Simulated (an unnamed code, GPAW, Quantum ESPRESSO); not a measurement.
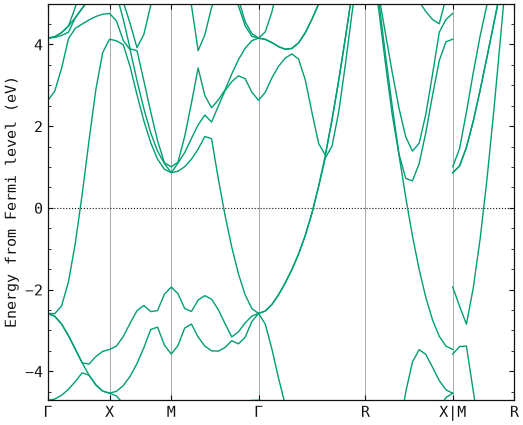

Band structure. Energies are counted from the Fermi level.

> Which of these calculations gave it?
A. hcp Sc, space group P6_3/mmc, 2 atoms in the cell (a = 3.309 Å, c = 5.273 Å (hexagonal axes)); rSCAN
B. zincblende AgI, space group F-43m (No. 216), 2 atoms in the primitive cell (cubic a = 6.473 Å); PBE+U
C. CsCl-type TaN, space group Pm-3m (No. 221), 2 atoms in the cell (cubic a = 2.732 Å); PBEsol

C. A metal: 2 bands cross the Fermi level along this path. Bands cross the Fermi level on Γ–X, M–Γ, Γ–R, R–X and M–R, and not on X–M. At Γ the nearest levels lie 2.58 eV below and 2.63 eV above the Fermi level. A simple cubic lattice: the path Γ–X–M–Γ–R–X|M–R runs through the special points of its Brillouin zone.

Level of theory: PBEsol, GBRV 1.5 PBEsol, no spin polarisation, no spin-orbit coupling, 8×8×8 k mesh, 762 eV cutoff, Fermi-Dirac smearing of 0.05 eV; code Quantum ESPRESSO 7.5.

Spin-orbit coupling is left out, which matters for Ta. The k mesh is thin for a metal, so its Fermi level is uncertain by some hundredths of an eV. The usual form of TaN is the ε phase (P-62m). The cell was built from a pattern and not relaxed, so its bond lengths can be off. Bands are joined in order of energy, so crossings between the computed points show as kinks or gaps.

Time and hardware: inputs of 2 atoms; wall time on one thread of Arm Neoverse V1 or Arm Neoverse V2: Quantum ESPRESSO, 2 min. The hosts were shared with other jobs.
